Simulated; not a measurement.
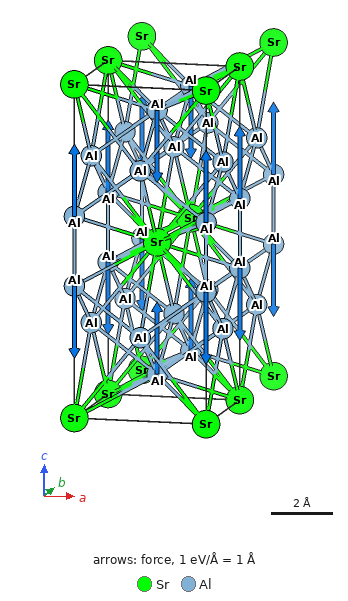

Starting geometry of solid SrAl4 (set up in I4/mmm) with the computed forces as blue arrows. Style: ball-and-stick. Shown: the conventional cell (2 times the calculation's cell), repeated 1 × 2 × 1 with one cell outlined, slightly off an axis. Lengths and directions refer to the drawn axes.

Case: the database's cell, atoms relaxed.

Computed with an electronic-structure code, DFT PBE, scalar-relativistic, plane waves, PAW.

Input file:
```yaml
crystal:
  lattice:
    - [-2.24454, 2.24454, 5.6032]
    - [2.24454, -2.24454, 5.6032]
    - [2.24454, 2.24454, -5.6032]
  atoms:
    - { symbol: Sr, position: [0.0, 0.0, 0.0] }
    - { symbol: Al, position: [0.75, 0.25, 0.5] }
    - { symbol: Al, position: [0.25, 0.75, 0.5] }
    - { symbol: Al, position: [0.39572, 0.39572, 0.0] }
    - { symbol: Al, position: [0.60428, 0.60428, 0.0] }
basis:
  ecutwfc: 420
kpoints:
  mp_grid: { grid: [12, 12, 12] }
hamiltonian:
  xc: pbe
scf:
  occupations: { method: gaussian, width: 0.1 }
output:
  forces: true
  stress: true
  eigenvalues: true
relax:
  adjacent_minimum: "off"
  f_tol: 0.01
  max_steps: 40
```

Command:
```bash
dft run input.yaml --threads 1 --pin off --max-ram 2560MiB --backend cpu --events-out ev --progress --plain --runs-dir out
```

**Is this structure relaxed? If not, where do the atoms go?**

It isn't relaxed: the largest force vector, on Al atoms, is 2.46 eV/Å. The atoms end up moving mostly along the starting forces (cosine between the two patterns 1.00). The largest moves, 0.14 Å, are those of Al4 and Al5. Al4 goes along −c. Sr stays in place. The cell doesn't change. Near-neighbour distances that change, for instance: Al4–Al5 2.337 → 2.614 Å, Al2–Al4 2.776 → 2.697 Å, Sr1–Al4 3.383 → 3.433 Å. The space group stays I4/mmm (No. 139). Over 3 accepted moves (4 points after the start) the energy falls by 60.7 meV per atom. Largest force component: 2.5 eV/Å at the start, 0.00061 eV/Å at the end. 1 step only repeated the SCF at the same geometry.

The PBE relaxation behind this (5 atoms in its input) needed 38 s of wall time on one thread of Intel Xeon 6975P-C (Granite Rapids). The host was shared with other jobs. The program was a development build.
